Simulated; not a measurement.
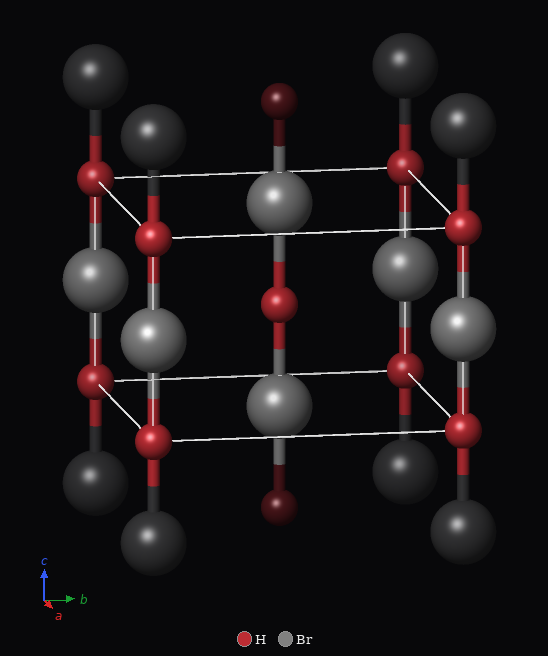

Structure drawing (ball-and-stick), viewed slightly off an axis. The conventional unit cell is outlined; an atom on or near a face, edge or corner is repeated at each equivalent position. Periodic images bonded to atoms of the box are shown as well, in fainter colours.

HBr, space group I4/mmm (No. 139), a = 5.083 Å, b = 5.083 Å, c = 3.338 Å, α = 90.00°, β = 90.00°, γ = 90.00°. Origin of the cell: a structure as deposited in the Crystallography Open Database. Earlier steps of the study may have refined or changed the cell and positions. It was the input of a calculation with the program.

This one geometry was computed with an electronic-structure code (DFT, plane waves, PAW) at six levels of theory: PBE0, LC-wPBE, r2SCAN0, HSE06, PBE with spin-orbit coupling and r2SCAN.

Question: How does the band gap change with the level of theory?

Answer: PBE with spin-orbit coupling: a gap of 1.02 eV, indirect; r2SCAN: a gap of 1.42 eV, indirect; HSE06: a gap of 2.13 eV, indirect; PBE0: a gap of 2.84 eV, indirect; r2SCAN0: a gap of 3.08 eV, indirect; LC-wPBE: a gap of 6.60 eV, indirect.

Question: Collect the results in a table.

Answer:
| level | cutoff (eV) | k-mesh of the run's cell | gap (eV) | pressure (GPa) |
| --- | --- | --- | --- | --- |
| PBE0 | 420 | 6×6×6 | 2.84 | 0.9 |
| LC-wPBE | 420 | 6×6×6 | 6.60 | 0.2 |
| r2SCAN0 | 500 | 6×6×6 | 3.08 | 0.3 |
| HSE06 | 420 | 6×6×6 | 2.13 | 1.0 |
| PBE with spin-orbit coupling | 420 | 10×10×10 | 1.02 | 1.6 |
| r2SCAN | 500 | 10×10×10 | 1.42 | 0.5 |

Gaps are taken on the k-mesh, the band path or extra points of each run.

Run times: 6 timed runs behind this (inputs of 2 atoms) took 6 to 79 s of wall time each (median 49 s), on 2 threads of AMD EPYC 7R13 (Zen 3). Of these: r2SCAN single point, 6 s; LC-wPBE single point, 28 s; PBE0 single point, 70 s; r2SCAN0 single point, 71 s; HSE06 single point, 79 s. The times give a sense of scale, and aren't a controlled comparison. The hosts were shared, and the program was a development build.
